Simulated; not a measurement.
# Si2W (P6_222): relaxation of the atoms with PBE

Aim: the relaxation of the atoms of Si2W with PBE.

Program: an electronic-structure code. These are calculated values, not measurements. Logs are shortened: lines on timing, memory, paths and dates and some standing lists are left out, and cuts for length are marked.

**1. The cell of the first run**

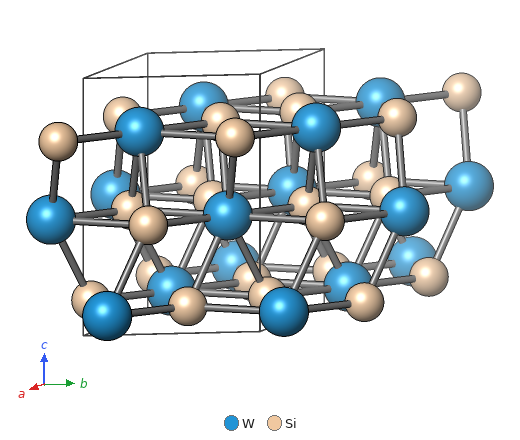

The structure, seen slightly off an axis (tungsten blue, silicon light orange).

Measurements of this composition are mostly on another form, of space group No. 139.

**2. Relaxation of the atoms, PBE (strained by -1 %)**

The input, input.yaml:

```yaml
crystal:
  lattice:
    - [4.5706838583, 0.0, 0.0]
    - [-2.2853419292, 3.9583283339, 0.0]
    - [0.0, 0.0, 6.653222]
  atoms:
    - { symbol: W, position: [0.5, 0.0, 0.5] }
    - { symbol: W, position: [0.5, 0.5, 0.8333333333] }
    - { symbol: W, position: [0.0, 0.5, 0.1666666667] }
    - { symbol: Si, position: [0.327252, 0.163626, 0.1666666667] }
    - { symbol: Si, position: [0.836374, 0.163626, 0.8333333333] }
    - { symbol: Si, position: [0.163626, 0.327252, 0.5] }
    - { symbol: Si, position: [0.672748, 0.836374, 0.1666666667] }
    - { symbol: Si, position: [0.163626, 0.836374, 0.8333333333] }
    - { symbol: Si, position: [0.836374, 0.672748, 0.5] }
hamiltonian:
  xc: pbe
  pseudopotentials: { kind: paw }
kpoints:
  mp_grid: { grid: [5, 5, 3] }
scf:
  occupations: { method: fermi_dirac, width: 0.05 }
output:
  forces: true
  stress: true
  eigenvalues: true
relax:
  f_tol: 0.01
  max_steps: 40
```

Potentials or basis: built-in PAW.

Launch:

```
$ dft run input.yaml --threads 4 --pin off --max-ram 11264MiB --backend cpu --events-out ev --progress --plain --runs-dir out
```

Standard output:

```text
Warning: output.stress: scf.convergence.dr2_threshold = 1e-7 eV (the SCF's general default) is looser than the 9e-10 eV advised for a printed stress (1e-10 eV for each atom of the cell: 9). What an SCF threshold leaves in a stress goes as its square root, and in the free energy as the threshold itself, and one threshold admits the most on a small cell: of the crystals measured, under no hybrid functional and no lock of the moments, on runs that ended without the residual-converged pass, on stresses that held no estimate of that error, the worst erred by over 100 MPa in a component at 1e-7 eV an atom and by under 5 at 1e-10. Every solve of this run answers to scf.convergence.dr2_threshold, and the tensor of one is reported: a single SCF on the reported geometry and on this run's grids (its basis.xc_grid and basis.ecutrho_ratio typed), with scf.convergence.dr2_threshold at 9e-10 eV or tighter, prints it and tightens no other solve. Else set scf.convergence.dr2_threshold to 9e-10 eV or tighter. The threshold is an SCF's pass mark: one that does not reach it within its budget of iterations ends unconverged, or closes short of it on a stop that the run arms, and scf.convergence.dr2_threshold's page says what that costs each kind of run
Warning: RAYON_NUM_THREADS=4 ignored (pool sized by the plan → 4); use --threads N
Engine: dft, aarch64-unknown-linux-gnu
Pseudopotentials: kind: paw
Pseudopotential: W, paw, valence charge 14, recommended cutoff 420 eV (normal), W.paw
Pseudopotential: Si, paw, valence charge 4, recommended cutoff 420 eV (normal), Si.paw
Functional definition: PBE
  parameter kappa = 0.804
  parameter beta = 0.06672455060314922
  exchange = pbe_x(kappa = kappa, mu = beta*pi^2/3)
  correlation = pbe_c(beta = beta)
Crystal: 9 atoms, lattice volume = 120.372 Å³
Basis set: ecut = 420 eV, 2381 PW (Γ), exchange–correlation on 64×64×90 points (8 copies of the dense FFT grid, shifted against one another)
Bands: 42, of which v1, the nominal top of the filled ones, is band 33 counted from 1 (32 counted from 0)
Symmetry: 12 space group operations
Space group: P6222 (ITA 180), of the structure as read, at distance tolerance 4.9e-5 Å
k-points: 10 of 75
Non-local potential: W, projectors of the file, l = 0: 3, l = 1: 2, l = 2: 2, l = 3: 1
Non-local potential: Si, projectors of the file, l = 0: 2, l = 1: 2, l = 2: 2
PAW form: soft (Blöchl's): semilocal exchange-correlation on the pseudo side does not see the compensation charge
PAW one-centre angular grid: W, 590 points (default); XC on 64 Gauss nodes
PAW one-centre angular grid: Si, 110 points (default); XC on 64 Gauss nodes
Initial density: superposition of atomic densities (neutral atoms: chi_scale 0, normalization atom), corrected by the library's trained network
Initial wavefunctions: pseudopotential atomic-orbital guess
Functional: x = pbe(κ = 0.804, μ = 0.2195149727645171), c = pbe(β = 0.06672455060314922)
SCF iter   1: F=—  HF=-34971.762022 eV  |F-HF|=—  |Δ(HF+E_count)|=         —  Δρ=7.48e-3  dr2=6.61e-2  ethr=1.77e-3  ⟨swp⟩=7.5  Hψ=1964  notcnv=0
preconditioner: auto → Resta (q_TF=auto, 2.468 Å⁻¹)  ε∞=9.3  [insulator: Δε(μ)=0.543 eV  Ē_g=7.594 eV  σ=0.050 eV  W_gap=0.99  n_scr=34 (ndim 8)  ℏωp=21.9 eV  f_vac=0.000  D(μ)=0.02/eV (n_scr^D=0)  ε∞_Penn≈9.3]
SCF iter   2: F=—  HF=-34971.752517 eV  |F-HF|=—  |Δ(HF+E_count)|=   9.51e-3  Δρ=3.68e-3  dr2=1.13e-2  ethr=1.00e-4  ⟨swp⟩=1.8  Hψ=513  notcnv=0  defer=2
SCF iter   3: F=—  HF=-34971.751446 eV  |F-HF|=—  |Δ(HF+E_count)|=   1.07e-3  Δρ=6.62e-4  dr2=2.68e-4  ethr=1.72e-5  ⟨swp⟩=2.2  Hψ=530  notcnv=0  defer=2
SCF iter   4: F=—  HF=-34971.751491 eV  |F-HF|=—  |Δ(HF+E_count)|=   4.53e-5  Δρ=7.28e-5  dr2=3.14e-6  ethr=4.05e-7  ⟨swp⟩=2.8  Hψ=733  notcnv=0  defer=2
iter 5 did not close the SCF: its close was put off for the readings that it lacked (scf_convergence_deferred on its scf_iter line)
SCF iter   5: F=-34971.751491 eV  HF=-34971.751491 eV  |F-HF|=3.65e-9  |Δ(HF+E_count)|=   1.16e-7  Δρ=8.19e-6  dr2=4.45e-8  ethr=4.76e-9  ⟨swp⟩=2.0  Hψ=668  notcnv=0  defer=2
SCF iter   6: F=-34971.751491 eV  HF=-34971.751491 eV  |F-HF|=1.02e-10  |Δ(HF+E_count)|=  9.97e-10  Δρ=1.13e-6  dr2=7.51e-10  ethr=6.75e-11  ⟨swp⟩=6.7  Hψ=1471  notcnv=0
SCF 1 converged in 6 iterations: F = -34971.751491 eV  dr2 = 7.51e-10
relax step   1: F+E_penalty+E_count = -34971.75149137 eV  Δ(F+E_penalty+E_count) = +0.000e0 eV  max|allowed force component| = 1.849e-2 eV/Å  Δτ_max = 0.0000 Å  (6 SCF iters, dr2 threshold 2.50e-6 eV, accepted)
Initial density: handed on by an earlier stage of this run
Initial wavefunctions: those handed on with the density
iter 1 solved again at ethr=1.73e-8 eV; its pass at ethr=3.10e-3 eV (dr2=1.14e-5 eV) is discarded
SCF iter   1: F=—  HF=-34971.751520 eV  |F-HF|=—  |Δ(HF+E_count)|=         —  Δρ=7.30e-5  dr2=1.18e-5  ethr=1.73e-8  ⟨swp⟩=2.2  Hψ=1264  notcnv=0
preconditioner: auto → Resta (q_TF=auto, 2.468 Å⁻¹)  ε∞=9.3  [insulator: Δε(μ)=0.474 eV  Ē_g=7.610 eV  σ=0.050 eV  W_gap=0.98  n_scr=34 (ndim 8)  ℏωp=21.9 eV  f_vac=0.000  D(μ)=0.04/eV (n_scr^D=0)  ε∞_Penn≈9.3]
SCF iter   2: F=—  HF=-34971.751549 eV  |F-HF|=—  |Δ(HF+E_count)|=   2.96e-5  Δρ=4.11e-5  dr2=3.67e-6  ethr=1.73e-8  ⟨swp⟩=2.1  Hψ=588  notcnv=0
iter 3 did not close the SCF: its close was put off for the readings that it lacked (scf_convergence_deferred on its scf_iter line)
SCF iter   3: F=-34971.751548 eV  HF=-34971.751548 eV  |F-HF|=8.80e-9  |Δ(HF+E_count)|=   1.07e-6  Δρ=3.96e-6  dr2=1.73e-8  ethr=5.56e-9  ⟨swp⟩=2.0  Hψ=592  notcnv=0
iter 4 did not close the SCF: its close was put off for the readings that it lacked (scf_convergence_deferred on its scf_iter line)
SCF iter   4: F=-34971.751548 eV  HF=-34971.751548 eV  |F-HF|=8.88e-10  |Δ(HF+E_count)|=   1.73e-9  Δρ=9.51e-7  dr2=1.31e-9  ethr=2.62e-11  ⟨swp⟩=2.0  Hψ=619  notcnv=0
iter 5 did not close the SCF: its close was put off for the readings that it lacked (scf_convergence_deferred on its scf_iter line)
SCF iter   5: F=-34971.751548 eV  HF=-34971.751548 eV  |F-HF|=0.00e0  |Δ(HF+E_count)|=  2.18e-10  Δρ=2.44e-7  dr2=4.35e-11  ethr=1.98e-12  ⟨swp⟩=2.5  Hψ=646  notcnv=0
SCF iter   6: F=-34971.751548 eV  HF=-34971.751548 eV  |F-HF|=7.28e-12  |Δ(HF+E_count)|=  7.28e-12  Δρ=4.61e-8  dr2=3.00e-12  ethr=1.00e-12  ⟨swp⟩=4.8  Hψ=1027  notcnv=0
SCF 2 converged in 6 iterations: F = -34971.751548 eV  dr2 = 3.00e-12
relax step   2: F+E_penalty+E_count = -34971.75154810 eV  Δ(F+E_penalty+E_count) = -5.672e-5 eV  max|allowed force component| = 9.731e-4 eV/Å  Δτ_max = 0.0010 Å  (6 SCF iters, accepted)
SCF converged after 6 iterations
Free energy (F): -34971.751548 eV
Harris-Foulkes:  -34971.751548 eV  (|F-HF|=7.28e-12)
Internal energy: -34971.750926 eV  (E = F + TS)
E sigma→0 (E₀):  -34971.751237 eV
Entropy (-TS):   -0.000622 eV (-0.069 meV/atom)
Fermi energy:    17.368598 eV
--- Per-component energies (eV) ---
  E_band       = -227.716272
  E_kinetic    = 1628.468454
  E_local      = -2815.091642  (includes V_loc(G=0)·N_el)
  E_nonlocal   = 152.382081
  E_hartree    = 1108.172257
  E_xc         = -1146.932853
  E_vxc        = -1017.319313  (∫ρ·V_xc dr)
  E_paw        = -28765.535052  (= ΣΔE_a)
  E_vpaw       = -392.500086  (= ΣTr[D̂ρ^β])
  E_aug_tail   = -0.000194  (compensation charges beyond the density's cutoff)
  E_ewald      = -5133.213979
  E_smearing   = -0.000622  (= −TS)
  E_closure    = -0.000000  (closes the sum)
  Σ components = -34971.751548   (vs F -34971.751548, Δ=0.00e0)
--- Forces (eV/Å), atoms counted from 1 ---
  atom   1  W      0.00000000     0.00000000    -0.00000000
  atom   2  W      0.00000000     0.00000000     0.00000000
  atom   3  W     -0.00000000    -0.00000000     0.00000000
  atom   4  Si     0.00084276     0.00048657     0.00000000
  atom   5  Si    -0.00084276     0.00048657    -0.00000000
  atom   6  Si    -0.00000000     0.00097313     0.00000000
  atom   7  Si    -0.00084276    -0.00048657     0.00000000
  atom   8  Si     0.00084276    -0.00048657     0.00000000
  atom   9  Si     0.00000000    -0.00097313    -0.00000000
  max |Σ_I F_I| component: 9.70e-17 eV/Å
--- Stress (GPa, compression-positive) ---
        4.879110      -0.000000      -0.000000
       -0.000000       4.879110      -0.000000
       -0.000000      -0.000000       2.094287
  P = ⅓ Tr σ = 3.9508 GPa (39.508 kbar)
--- Band table (eV; the first three rows and the last of 10) ---
  k-point 0: bands = ["-56.7589", "-56.7460", "-56.7460", "-21.1831", "-21.1815", "-21.1815", "-21.1477", "-21.1477", "-21.0715", "-21.0458", "-21.0458", "-21.0298", "2.7273", "5.9472", "5.9472", "9.7647", "10.3087", "10.3087", "11.1693", "11.1693", "11.9241", "12.1385", "12.1385", "12.4233", "13.3251", "13.3251", "13.9447", "13.9447", "14.1166", "14.1166", "14.4884", "14.9157", "16.4854", "19.7210", "19.7210", "19.8267", "19.8657", "20.1740", "20.2925", "20.2925", "20.3903", "20.3903"]
  k-point 1: bands = ["-56.7569", "-56.7518", "-56.7423", "-21.2226", "-21.1695", "-21.1564", "-21.1464", "-21.1157", "-21.0758", "-21.0751", "-21.0547", "-21.0184", "3.1448", "4.3127", "7.5100", "10.0901", "10.2453", "10.3541", "10.7375", "11.3583", "11.4094", "11.6032", "11.7762", "11.9678", "13.5496", "13.5977", "13.6737", "13.9346", "14.4914", "14.8028", "14.9658", "15.4167", "17.1619", "18.8017", "19.4946", "19.8467", "19.8656", "19.9442", "20.0933", "20.2282", "20.3803", "20.4601"]
  k-point 2: bands = ["-56.7578", "-56.7471", "-56.7460", "-21.2111", "-21.1905", "-21.1620", "-21.1463", "-21.1419", "-21.0712", "-21.0505", "-21.0500", "-21.0197", "3.1564", "6.2440", "6.2940", "8.3015", "9.3077", "10.0840", "10.5893", "11.5474", "12.2682", "12.2736", "12.6574", "12.9327", "13.3438", "13.7898", "13.9278", "14.1483", "14.1925", "14.2951", "14.5732", "14.5911", "16.3810", "18.4931", "18.8087", "19.1798", "19.1967", "19.4748", "19.6254", "20.0177", "20.5151", "20.5927"]
  k-point 9: bands = ["-56.7543", "-56.7499", "-56.7466", "-21.2190", "-21.2133", "-21.1826", "-21.1412", "-21.1105", "-21.0934", "-21.0613", "-21.0240", "-21.0166", "5.4960", "6.0131", "6.3930", "6.9814", "7.9826", "8.9234", "10.0919", "10.7049", "11.6998", "12.4685", "12.8787", "13.2060", "13.5223", "13.8250", "13.9055", "14.0935", "14.7462", "15.3628", "15.8090", "16.2091", "16.9007", "18.1433", "18.1666", "18.7828", "19.2105", "19.3412", "19.4254", "19.7012", "19.9764", "20.3472"]
--- Relaxed structure (2 steps of the walk, 2 accepted, 0 SCFs on fresh bases) ---
  F+E_penalty+E_count = -34971.75154810 eV   max|allowed force component| = 9.731e-4 eV/Å
  atoms:
    - { symbol: W, position: [0.49999999999999994, 3.0433784193415848e-21, 0.49999999999999994] }
    - { symbol: W, position: [0.5, 0.5, 0.8333333333333334] }
    - { symbol: W, position: [0.0, 0.5, 0.16666666666666669] }
    - { symbol: Si, position: [0.3274974879738273, 0.16374874398691364, 0.16666666666666669] }
    - { symbol: Si, position: [0.8362512560130863, 0.16374874398691366, 0.8333333333333334] }
    - { symbol: Si, position: [0.16374874398691364, 0.32749748797382733, 0.49999999999999994] }
    - { symbol: Si, position: [0.6725025120261727, 0.8362512560130863, 0.16666666666666669] }
    - { symbol: Si, position: [0.16374874398691364, 0.8362512560130864, 0.8333333333333334] }
    - { symbol: Si, position: [0.8362512560130863, 0.6725025120261727, 0.49999999999999994] }
```

Run time: 3 s. Hardware: 4 threads of Arm Neoverse V2, shared host; peak memory 0.42 GiB.

Results:

```yaml
Free_energy: -34971.7515 eV
Energy_gained_by_relaxing: 0.0 meV/atom
Ionic_steps: 2
Pressure_after_relaxing: 4.0 GPa
Band_gap_on_the_k_mesh: 0.47 eV, indirect (least direct gap 1.01 eV)
```

Final structure:
```xyz
9
Lattice="4.5707 0.0000 0.0000 -2.2853 3.9583 0.0000 0.0000 0.0000 6.6532" Properties=species:S:1:pos:R:3 pbc="T T T"
W     2.2853    0.0000    3.3266
W     1.1427    1.9792    5.5444
W    -1.1427    1.9792    1.1089
Si    1.1227    0.6482    1.1089
Si    3.4480    0.6482    5.5444
Si    0.0000    1.2963    3.3266
Si    1.1627    3.3102    1.1089
Si   -1.1627    3.3102    5.5444
Si    2.2853    2.6620    3.3266
```

Levels at points of the mesh, in eV from the valence-band top:
```tsv
k point	band 30	band 31	band 32	band 33	band 34	band 35	band 36	band 37
(0.00, 0.00, 0.00)	-3.05	-2.67	-2.25	-0.68	2.56	2.56	2.66	2.70
```

Caveat: odd divisions of the mesh miss points on the zone boundary, where band edges often lie, so the gap on the mesh can be too wide; spin-orbit coupling is left out, which moves the levels of the heavy elements; the thresholds are loose for stress.
